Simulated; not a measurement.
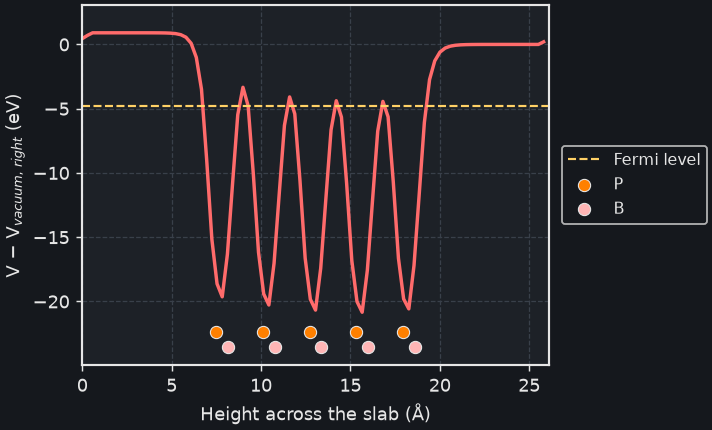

Plane-averaged electrostatic potential energy of an electron across the slab; circles at the bottom mark the heights of the atoms.

The input:

```
crystal:
  lattice:
    - [3.1962448201, 0.0, 0.0]
    - [-1.5981224101, 2.7680292109, 0.0]
    - [0.0, 0.0, 26.0913226116]
  atoms:
    - { symbol: P, position: [0.0, 0.0, 0.2874518901] }
    - { symbol: B, position: [0.3333333333, 0.6666666667, 0.3124575501] }
    - { symbol: P, position: [0.3333333333, 0.6666666667, 0.3874745301] }
    - { symbol: B, position: [0.6666666667, 0.3333333333, 0.41248019] }
    - { symbol: P, position: [0.6666666667, 0.3333333333, 0.48749717] }
    - { symbol: B, position: [0.0, 0.0, 0.51250283] }
    - { symbol: P, position: [0.0, 0.0, 0.58751981] }
    - { symbol: B, position: [0.3333333333, 0.6666666667, 0.6125254699] }
    - { symbol: P, position: [0.3333333333, 0.6666666667, 0.6875424499] }
    - { symbol: B, position: [0.6666666667, 0.3333333333, 0.7125481099] }
basis:
  ecutwfc: 420
kpoints:
  mp_grid: { grid: [9, 9, 1] }
hamiltonian:
  xc: pbesol
scf:
  occupations: { method: gaussian, width: 0.05 }
  mixing: { beta: 0.02 }
  max_iter: 74
output:
  forces: true
  stress: true
  eigenvalues: true
efield:
  axis: 3
  dipole_correction: true
  ramp_width: 0.04
```

Command:
```bash
dft run input.yaml --threads 1 --pin off --max-ram 3072MiB --backend cpu --events-out ev --progress --plain --runs-dir out
```

Read off the work function of each face.

The work function is 4.77 eV at the right face and 5.68 eV at the left.

Do the two faces differ, and what does that say about the slab's dipole?

The vacuum level is 0.90 eV higher at the left than at the right, so the slab carries a dipole along its normal; the ramp in the vacuum, at or near the edge of the plot, is the dipole correction that keeps each side flat.

How thick are slab and vacuum?

The outermost atoms are 11.1 Å apart, which leaves 15.0 Å of vacuum in a cell 26.1 Å high.

The atoms aren't at rest in this cell (largest force 2.5 eV/Å), so the relaxed material can differ.

Run time: the PBEsol single point behind this (10 atoms in its input) needed 11 s (wall time) on one thread (processor not recorded). The program was a development build.
